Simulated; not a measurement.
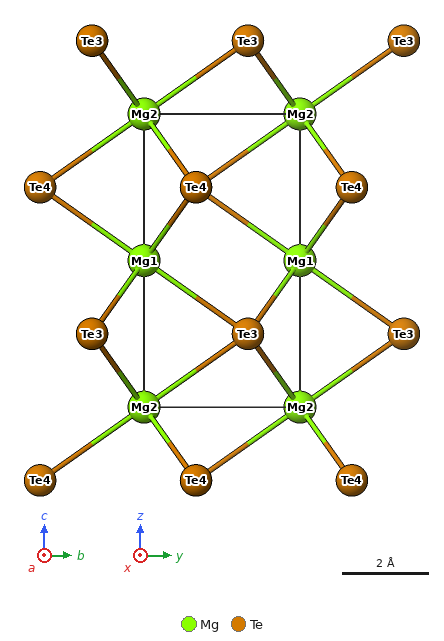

A crystal of MgTe (P6_3/mmc): the ratio of the cell's length along z to its lengths across, counted as 1 for the reference, is changed at fixed volume (a c/a path), with the atoms kept at their fractional coordinates. x, y and z are the Cartesian axes of the input. The picture shows the reference cell. A ball-and-stick model of the cell of the calculation, seen along the a axis.

Computed with DFT PBEsol, scalar-relativistic, plane waves, PAW. Settings: plane-wave cutoff 420 eV; k-point mesh 9 × 9 × 6; occupations gaussian; smearing width 0.05 eV; no spin polarisation. Energies (free energies at the smearing named) are counted from the cell as listed in its source, which wasn't relaxed.

Input file:
```yaml
crystal:
  lattice:
    - [4.2142942202, 0.0, 0.0]
    - [-2.1071471101, 3.6496858537, 0.0]
    - [0.0, 0.0, 6.86211178]
  atoms:
    - { symbol: Mg, position: [0.0, 0.0, 0.5] }
    - { symbol: Mg, position: [0.0, 0.0, 0.0] }
    - { symbol: Te, position: [0.3333333333, 0.6666666667, 0.25] }
    - { symbol: Te, position: [0.6666666667, 0.3333333333, 0.75] }
basis:
  ecutwfc: 420
kpoints:
  mp_grid: { grid: [9, 9, 6] }
hamiltonian:
  xc: pbesol
scf:
  occupations: { method: gaussian, width: 0.05 }
output:
  forces: true
  stress: true
  eigenvalues: true
```

Question: Predict the energy profile (the relative ratio: 0.80, 0.85, 0.92, 0.96, 1.00, 1.05, 1.10, 1.20, 1.30).

Answer:
| axial ratio over its reference value | energy change (meV/atom) |
| --- | --- |
| 0.80 | 156.6 |
| 0.85 | 86.3 |
| 0.92 | 23.9 |
| 0.96 | 6.0 |
| 1.00 | 0.0 |
| 1.05 | 8.2 |
| 1.10 | 32.6 |
| 1.20 | 125.2 |
| 1.30 | 265.2 |

Of the computed points the lowest is at the relative ratio 1.00, 0.0 meV/atom. The end points stand at 156.6 meV/atom (0.80) and 265.2 meV/atom (1.30). The unrelaxed reference is under a pressure of −1.1 GPa. The distortion keeps the space group P6_3/mmc. At the relative ratio 1.30 the cell of the drawing goes a 4.214 → 3.861 Å, b 4.214 → 3.861 Å, c 6.862 → 8.174 Å. The band gap on the mesh, 0.84 eV in the reference, closes at 1.20, 1.30.

Cost: 9 of the runs behind this (PBEsol single point; inputs of 4 atoms) took 15 to 17 s of wall time each (median 16 s), on one thread (processor not recorded). The program was a development build.
